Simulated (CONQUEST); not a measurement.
System: NbRh, space group Pmma (No. 51).

Starting cell:
```cif
data_structure
_symmetry_space_group_name_H-M 'P 1'
_symmetry_Int_Tables_number 1
_cell_length_a 2.8130
_cell_length_b 4.5100
_cell_length_c 4.8080
_cell_angle_alpha 90.000
_cell_angle_beta 90.000
_cell_angle_gamma 90.000
_cell_volume 61.00
loop_
_atom_site_label
_atom_site_type_symbol
_atom_site_fract_x
_atom_site_fract_y
_atom_site_fract_z
_atom_site_occupancy
Rh1 Rh 0.50000 0.75000 0.67200 1
Rh2 Rh 0.50000 0.25000 0.32800 1
Nb1 Nb 0.00000 0.75000 0.18200 1
Nb2 Nb 0.00000 0.25000 0.81800 1
```

How it was computed, with CONQUEST 1.3: DFT in numerical atomic orbitals with pseudopotentials, no spin polarisation; energies at scaled volumes of the given cell, shape and fractions fixed, counted from the fit's minimum, third-order Birch-Murnaghan fit. Level: PBE.

```csv
setting,value
k mesh,8×5×5
occupations,Fermi–Dirac
smearing width,0.05 eV
potentials,PseudoDojo NC PBE
program settings,"basis DZP, grid points 32,48,48"
```

What does the calculation give for the energy against volume? The volume takes the values 14.33, 14.64, 14.94, 15.25, 15.55, 15.86, 16.16 Å³/atom.

A third-order Birch–Murnaghan fit gives V0 = 16.05 Å³/atom, B0 = 217 GPa and B′ = 4.8. The energy falls from 155 meV/atom at volume 14.33 Å³/atom to 1 meV/atom at 16.16 Å³/atom.

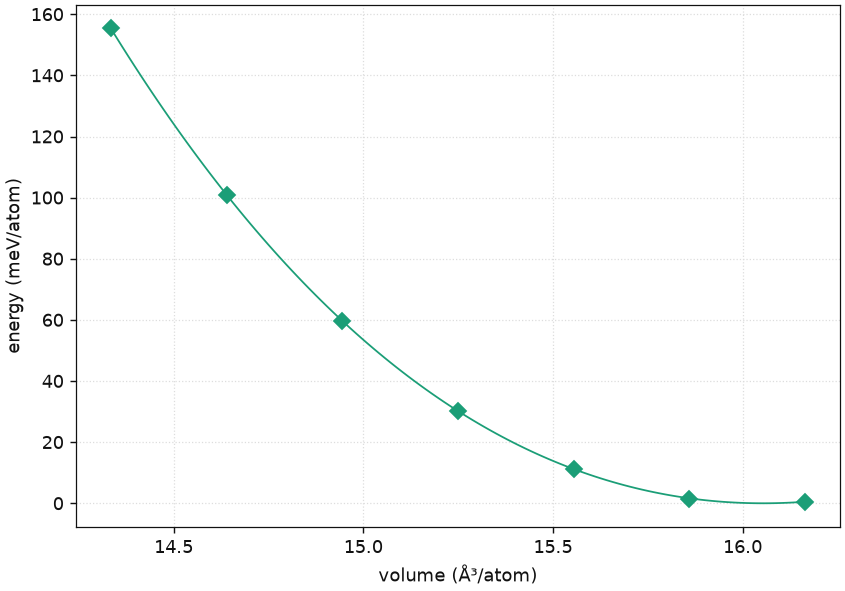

Keep in mind: the atomic fractions, and in a volume scan the shape, are frozen while scaling, which makes layered, chain and framework solids too stiff.

Time and hardware: the PBE equation of state behind this took 21 min (wall time) on one thread of AMD EPYC 7R13 (Zen 3). The host was shared with other jobs, which can slow a run.
